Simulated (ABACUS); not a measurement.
**CoO: 7 runs along one coordinate**

System: CoO (I4/mmm, 2 atoms in the cell).
Method: Kohn-Sham DFT of a periodic cell, PBE, PseudoDojo NC SR 0.4.1 PBE standard, spin-polarised (ABACUS 3.10.1).

The 7 runs differ only in the geometry, by an even scaling of the cell at fixed fractional positions. The structure derives from an entry of the Crystallography Open Database.

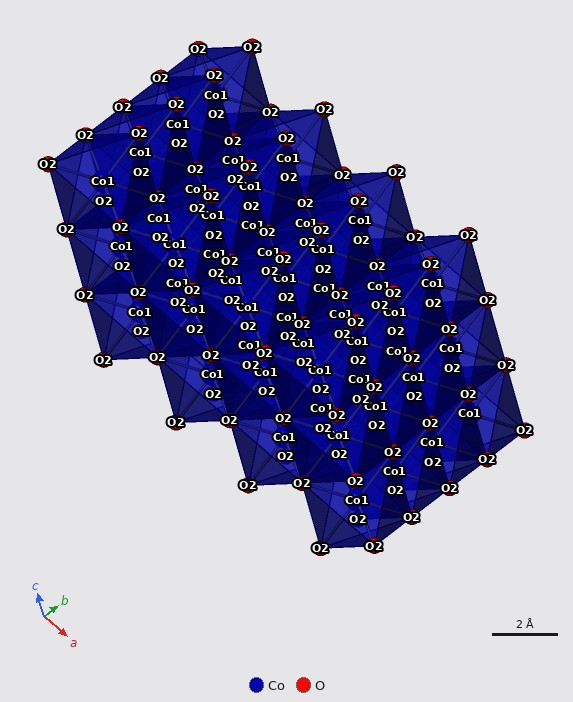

Figure 1. The structure of run 4 (polyhedral view of the cell of the calculation, repeated 3 × 3 × 2, seen slightly off an axis; polyhedra are completed across the faces of the cell; atoms are numbered from 1 in the order of the input).

## The input of run 4
```
INPUT_PARAMETERS
suffix              CoO
calculation         scf
basis_type          pw
pseudo_dir          ./
symmetry            1
dft_functional      pbe
ecutwfc             97
pseudo_rcut         10
nspin               2
nbands              17
ks_solver           dav
smearing_method     fd
smearing_sigma      0.00367493
scf_thr             1e-08
scf_nmax            100
mixing_type         broyden
mixing_beta         0.4
cal_force           1
cal_stress          1
kpar                4
```

## File STRU of run 4
```
ATOMIC_SPECIES
Co 58.9332 Co.upf
O 15.9990 O.upf

LATTICE_CONSTANT
1.8897261246

LATTICE_VECTORS
-1.5080000000 1.5080000000 2.1072475377
1.5080000000 -1.5080000000 2.1072475377
1.5080000000 1.5080000000 -2.1072475377

ATOMIC_POSITIONS
Direct

Co
0.0
1
0.0000000000 0.0000000000 0.0000000000 1 1 1 mag 2

O
0.0
1
0.5000000000 0.5000000000 0.0000000000 1 1 1 mag 0
```

## File KPT of run 4
```
K_POINTS
0
Gamma
12 12 12 0 0 0
```

Command:
```bash
OMP_NUM_THREADS=1 mpirun -np 4 abacus > log
```

Run 3 differs from it as follows:
```diff
--1.5080000000 1.5080000000 2.1072475377
-1.5080000000 -1.5080000000 2.1072475377
-1.5080000000 1.5080000000 -2.1072475377
+-1.4978788897 1.4978788897 2.0931045106
+1.4978788897 -1.4978788897 2.0931045106
+1.4978788897 1.4978788897 -2.0931045106
```

## Results, with one run withheld

| run | volume per atom (Å³) | free energy per atom, from the lowest run given (meV) | pressure (GPa) |
| --- | --- | --- | --- |
| 1 | 9.009 | 21.42 | 12.30 |
| 2 | 9.201 | 9.28 | 7.91 |
| 3 | 9.392 | ? | ? |
| 4 | 9.584 | 0.00 | −0.05 |
| 5 | 9.776 | 2.14 | −3.55 |
| 6 | 9.967 | 8.28 | −6.76 |
| 7 | 10.159 | 18.05 | −9.64 |

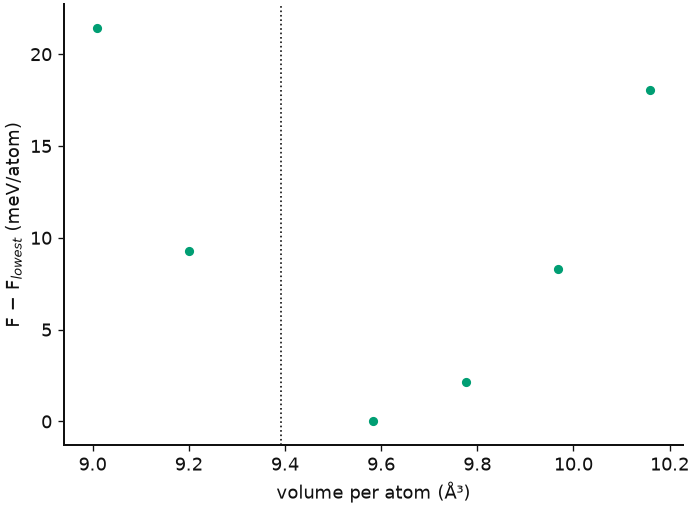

Figure 2. Free energy per atom of the runs given; the dotted line marks run 3.

Estimate the energy of run 3 from the others.

A cubic polynomial in V^(−2/3) (the Birch–Murnaghan form), fitted to the 6 runs given, misses them by at most 0.03 meV per atom. With x = V^(−2/3) − 0.22136 Å⁻², it reads F = 0.045498 − 133.88 x + 2.4993e+05 x² − 4.4376e+05 x³ (meV per atom). At run 3 it gives 2.29 meV per atom, and the run itself gives 2.26. The slope of the fit gives a pressure −dF/dV of 3.81 GPa there, and the run prints 3.79 GPa. The fit has its minimum at 9.584 Å³ per atom, where V d²F/dV² gives 182 GPa. Cell shape and fractional positions are held, so this is the stiffness under even scaling; the relaxed bulk modulus wasn't computed.

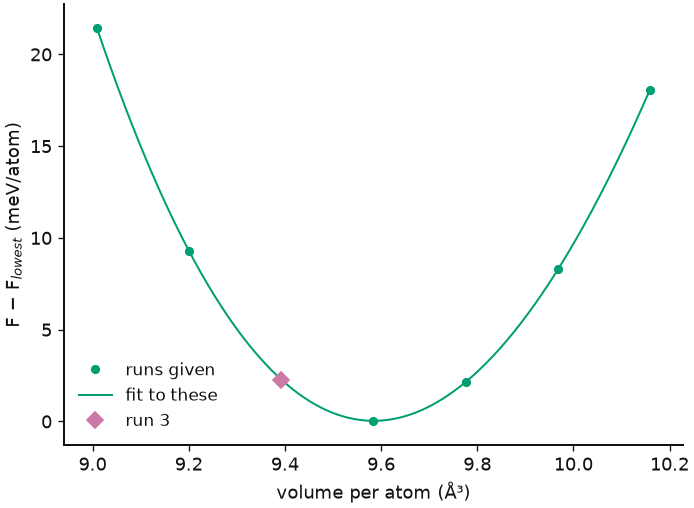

Figure 3. The fit and the withheld run.

## Some lines of the output (run 3)
```
[...]
 E_Fermi        1.0855898484         14.7702076288
 E_Fermi        1.0804574813         14.7003781922
 E_Fermi        1.0831229727         14.7366440631
 E_Fermi        1.0841813968         14.7510446623
 E_Fermi        1.0841244314         14.7502696077
 E_Fermi        1.0840899725         14.7498007703
 E_Fermi        1.0841164240         14.7501606621
 E_Fermi        1.0842558545         14.7520577112
 E_KS(sigma->0) -339.0655088685      -4613.2229158811
 E_Fermi        1.0842464058         14.7519291550
 final etot is -4613.2384926 eV
 EFERMI = 14.751929155 eV
 TOTAL-PRESSURE: 37.900010 KBAR
 !FINAL_ETOT_IS -4613.2384925600954375 eV
```

Time and hardware: 7 timed runs behind this (PBE equation of state; inputs of 2 atoms) took 86 s to 2.1 min of wall time each (median 1.8 min), on 4 MPI ranks of Intel Xeon Platinum 8488C (Sapphire Rapids). The hosts were shared with other jobs.
